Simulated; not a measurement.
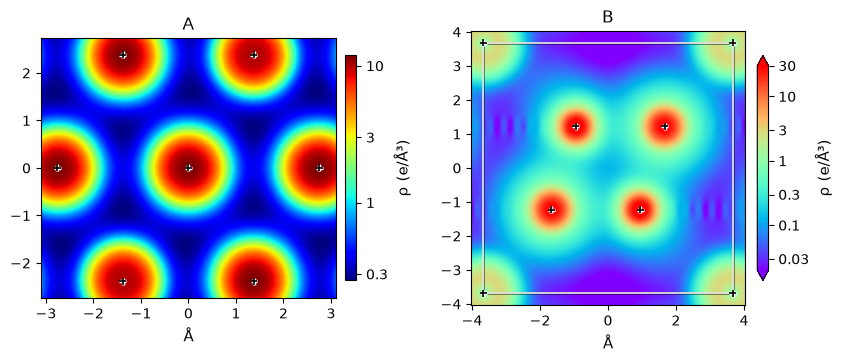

The valence electron density of 2 systems, each on a plane through atoms (crosses mark nuclei in the plane).

These are results of DFT r2SCAN, scalar-relativistic, plane waves, PAW, not measurements.

System 1: SrZn₂As₂, the (110) plane of the conventional cell. Space group P-3m1; a structure from a database of computed crystals, not necessarily the ambient phase; changed on purpose from its base cell (volume × 1.03, shape and atoms relaxed).

```
CELL_PARAMETERS angstrom
4.25464 0.00000 0.00000
-2.12732 3.68463 0.00000
0.00000 0.00000 7.34672
ATOMIC_POSITIONS crystal
Sr 0.00000 0.00000 0.00000
Zn 0.66667 0.33333 0.37157
Zn 0.33333 0.66667 0.62843
As 0.66667 0.33333 0.72657
As 0.33333 0.66667 0.27343
```

System 2: RuPt₃, the (101̄) plane of the calculation cell. Space group Pm-3m; computed without spin polarisation.

```cif
data_structure
_symmetry_space_group_name_H-M 'P 1'
_symmetry_Int_Tables_number 1
_cell_length_a 5.5160
_cell_length_b 5.5160
_cell_length_c 5.5150
_cell_angle_alpha 120.001
_cell_angle_beta 120.001
_cell_angle_gamma 90.021
_cell_volume 118.63
loop_
_atom_site_label
_atom_site_type_symbol
_atom_site_fract_x
_atom_site_fract_y
_atom_site_fract_z
_atom_site_occupancy
Ru1 Ru 0.25000 0.25000 0.50000 1
Ru2 Ru 0.75000 0.75000 0.50000 1
Pt1 Pt 0.25000 0.75000 0.50000 1
Pt2 Pt 0.75000 0.25000 0.50000 1
Pt3 Pt 0.75000 0.75000 0.00000 1
Pt4 Pt 0.25000 0.25000 0.00000 1
Pt5 Pt 0.75000 0.25000 0.00000 1
Pt6 Pt 0.25000 0.75000 0.00000 1
```

Match each panel to its system.

Panel A is system 2, RuPt₃: the plane holds Ru and Pt. Pt–Pt (2.76 Å): the density is about 0.39 e/Å³ at the midpoint. Panel B is system 1, SrZn₂As₂: the plane holds Sr, Zn and As. Zn–As (2.56 Å): ρ is about 0.37 e/Å³ halfway.

Wall-clock times: r2SCAN fixed-volume relaxation (5 atoms), 11 s; r2SCAN cell relaxation (8 atoms), 3.4 min. They ran on 2 threads of AMD EPYC 9R45 (Zen 5). Launch command: `dft run input.yaml --threads 2 --pin off --max-ram 5120MiB --backend cpu --events-out ev --progress --plain --runs-dir out`. The times give a sense of scale, and aren't a controlled comparison. The hosts were shared, so the times are rough. The program was a development build.
